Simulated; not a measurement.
# Al2O3: what the electrons do

Space group R3m; the calculation finds a residual pressure of about 8 GPa at this fixed cell. This isn't the usual form at ambient conditions. The cell comes from a database of computed structures, not from a measurement.

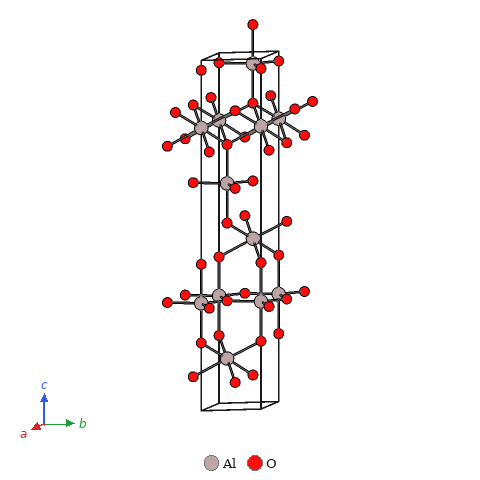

The conventional cell.

```
CELL_PARAMETERS angstrom
3.00169 0.00000 0.00000
-1.50084 2.59954 0.00000
0.00000 0.00000 17.30014
ATOMIC_POSITIONS crystal
Al 0.00000 0.00000 0.80706
Al 0.66667 0.33333 0.14039
Al 0.33333 0.66667 0.47373
Al 0.66667 0.33333 0.64007
Al 0.33333 0.66667 0.97341
Al 0.00000 0.00000 0.30674
O 0.00000 0.00000 0.97183
O 0.66667 0.33333 0.30516
O 0.33333 0.66667 0.63849
O 0.66667 0.33333 0.75121
O 0.00000 0.00000 0.41788
O 0.33333 0.66667 0.08454
O 0.66667 0.33333 0.52683
O 0.33333 0.66667 0.86016
O 0.00000 0.00000 0.19349
```

Method: DFT PBE, scalar-relativistic, plane waves, PAW.

Core electrons are frozen (PAW), so the maps are meaningful between the atoms, not at the nuclei.

### 1. Bonding charge

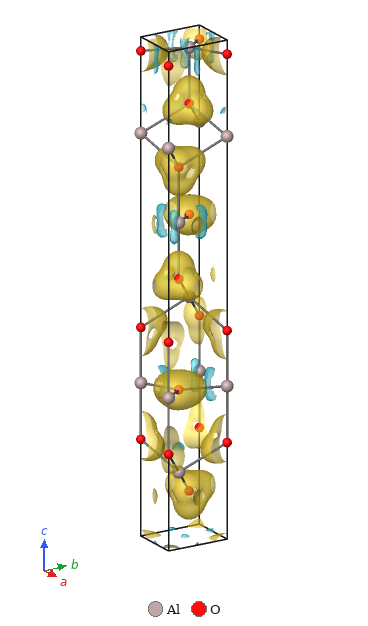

*Density of the crystal less the sum of free-atom densities: yellow surfaces at +0.1 and cyan ones at −0.1 e/Å³, in the conventional cell seen slightly off an axis (the regions close to the nuclei are left out). Cores are masked to 0.8 Å (Al) and 0.6 Å (O).*

Question: Where does charge go when the atoms form this crystal?

Answer: Al–O (1.73 Å): Δρ is +0.18 e/Å³ at the midpoint (close to a masked core, so read it with care).
- Al–Al (3.00 Å): Δρ is −0.03 e/Å³ at the midpoint.
- Over the whole cell, outside the masked cores, the largest gain lies at the edge of the masked core of O, and the largest loss lies at the edge of the masked core of Al.
- The rearranged charge, half the integral of |Δρ|, is about 0.29 e an atom.
- Bader charges: Al +2.54 and O −1.69 e.

### 2. Change of volume

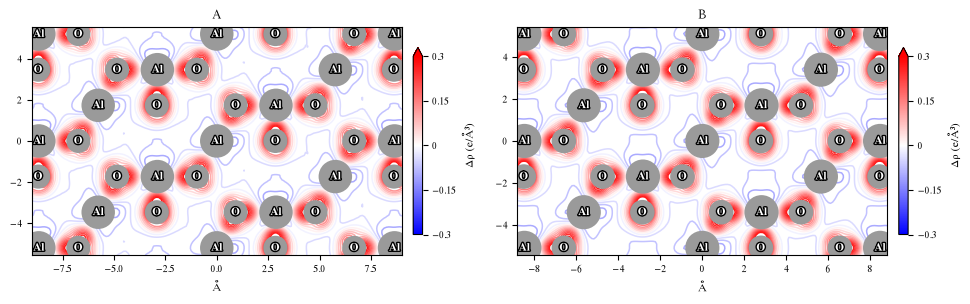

Al2O3: deformation density on the (110) plane of the conventional cell at two volumes, with the same fractional coordinates and one colour scale. Grey discs cover the cores. Panel B has 94 % of the volume of panel A.

Question: What changes between the database cell and the scaled one?

Answer: The pressure is 8 GPa in A and 25 GPa in B. Bader charges in A: Al +2.54 and O −1.69 e; in B: Al +2.55 and O −1.70 e. The rearranged charge is 0.29 e an atom in A and 0.29 e in B.

### 3. Taking out a sublattice

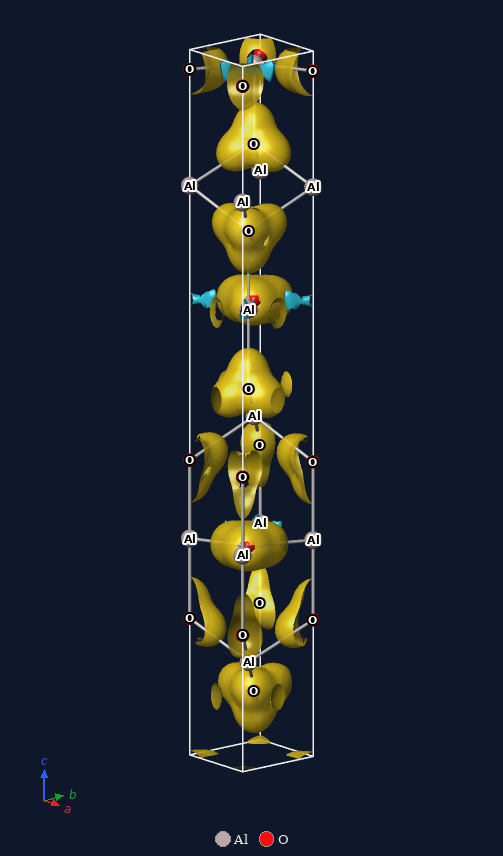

Density of the crystal less the densities of its Al sublattice and of the rest (O), each computed alone with the atoms in place (the rest with spin, the Al sublattice without): yellow surfaces at +0.1 and cyan ones at −0.1 e/Å³, in the conventional cell seen at an oblique angle (the regions close to the nuclei are left out). Cores are masked to 0.8 Å (Al) and 0.6 Å (O).

Question: What does the difference density show?

Answer: Over the whole cell, outside the masked cores, the largest gain lies at the edge of the masked core of O, and the largest loss, 0.1 e/Å³, lies 1.3 Å from an aluminium nucleus and 1.6 Å from an oxygen one.
- About 0.7 e is rearranged for each Al atom.
- By Bader's partition Al carries +2.54 e, so it gives electrons to the rest.

Question: How much energy binds the Al sublattice to the rest, with both frozen?

Answer: E(crystal) − E(Al sublattice) − E(rest) is −11.2 eV for each Al atom (negative: bound). The references are the frozen sublattices, not the elements, so this isn't a formation energy. A moment in a sublattice run without spin would make it less negative.

### 4. Moving an atom

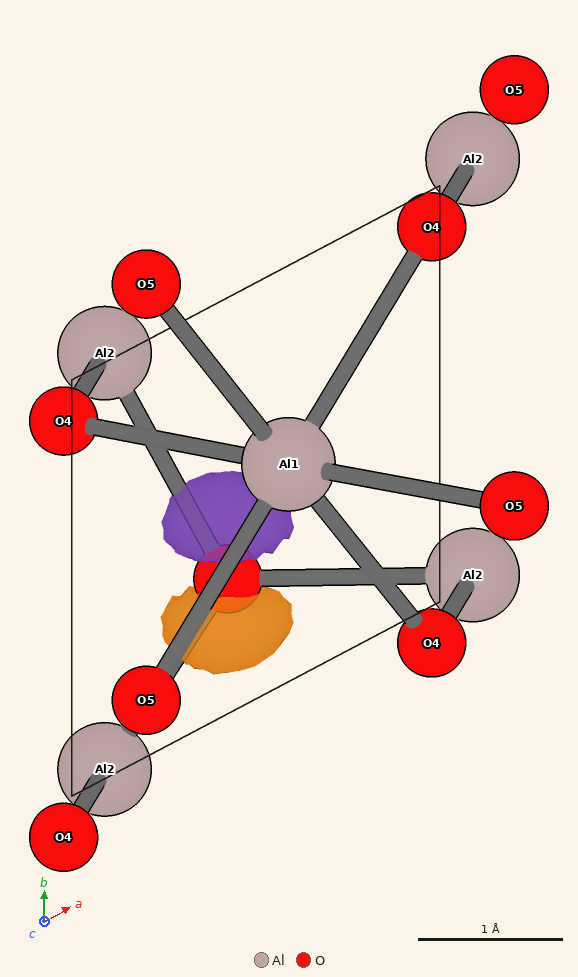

Al2O3: one atom of the 5-atom cell (and its periodic copies) was moved a little. Density after less density before, orange at +0.6 and purple at −0.6 e/Å³, seen along the c axis; cell a = 3.00 Å, b = 3.00 Å, c = 6.02 Å, α = 75.57°, β = 75.57°, γ = 60.00°. The lobes lie largely inside the PAW sphere, where the density is a smoothed one.

Question: Find the displaced atom and its direction.

Answer: O3 moved towards the orange lobe, downwards in the picture. In the run the shift was 0.10 Å along [0 −1 0] in the axes of the cell drawn.

Question: What restoring force does the calculation give for this move?

Answer: The force on it changes by 2.99 eV/Å along the move, against it: a stiffness of about 30 eV/Å² for this sublattice shift.

### 5. Putting it together

Charge passes from Al (Pauling electronegativity 1.61) to O (3.44), the direction that the scale predicts; the Bader charges fall short of whole formal charges, as they usually do. The two pressures give a mean stiffness −ΔP/Δln V of about 274 GPa over this range, with the atoms held at their fractional positions.

Run times: 5 timed runs behind this (inputs of 2 to 5 atoms) needed 14 s to 1.9 min of wall time each (median 70 s), on 2 threads of Arm Neoverse N1. Launch command: `dft run input.yaml --threads 2 --pin off --max-ram 4096MiB --backend cpu --events-out ev --progress --plain --runs-dir out`. The hosts were shared, so the times are rough. The program was a development build.
